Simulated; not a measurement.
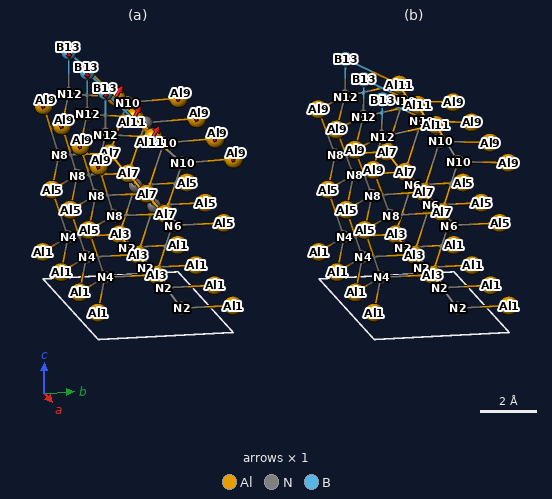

The structure of a slab of composition Al6BN6 (cut from the P6_3mc phase) before (left) and after (right) a constrained relaxation, at one scale. The red arrows give the displacements, at their true length.

The picture is a ball-and-stick view of the 3 × 1 repeat of the cell, outlined in the plane, without the vacuum, seen slightly off an axis.

Case: B put at a top N site. The slab is the (1 0 0) face of AlN with B on it. 6 atoms are held fixed.

Method: DFT r2SCAN, scalar-relativistic, plane waves, PAW. Settings: plane-wave cutoff 500 eV; k-point mesh 9 × 6 × 1; occupations gaussian; smearing width 0.05 eV; collinear spin; dipole correction; atoms relaxed in a fixed cell; force threshold 0.03 eV/Å; at most 70 steps.

Summarise the run.

Answer. Al11 moves most: 0.52 Å at 31° to the normal (+c side). By element the largest moves are Al 0.52 Å, B 0.27 Å, N 0.09 Å. The lattice vectors keep their values. Among the contacts that change: Al11–N12 1.760 → 2.034 Å, Al11–B13 2.476 → 2.234 Å, N12–B13 1.560 → 1.381 Å, N8–Al9 1.969 → 1.843 Å. Bond angles that change, for instance: N10–Al11–N12 116.1° → 99.0°, Al11–N12–B13 96.3° → 79.2°, Al7–N10–Al11 101.2° → 115.3°. Over 11 accepted moves (12 points after the start) the energy falls by 1.134 eV per cell of the calculation. The largest force component goes from 2.5 to 0.0074 eV/Å. The line search rejected the trial step at point 8 of the run, counted from 0. The run may lie on a higher electronic state than the lowest, so the end point isn't shown to be the ground-state structure. Cost: 30 min on 2 threads of AMD EPYC 7R43 64-Core Processor (Zen 3), with other jobs on the host, peak memory 2.3 GiB.

Limits of the set-up: the periodic images lie only 3.1 Å apart, so the values are limited by the cell's size.
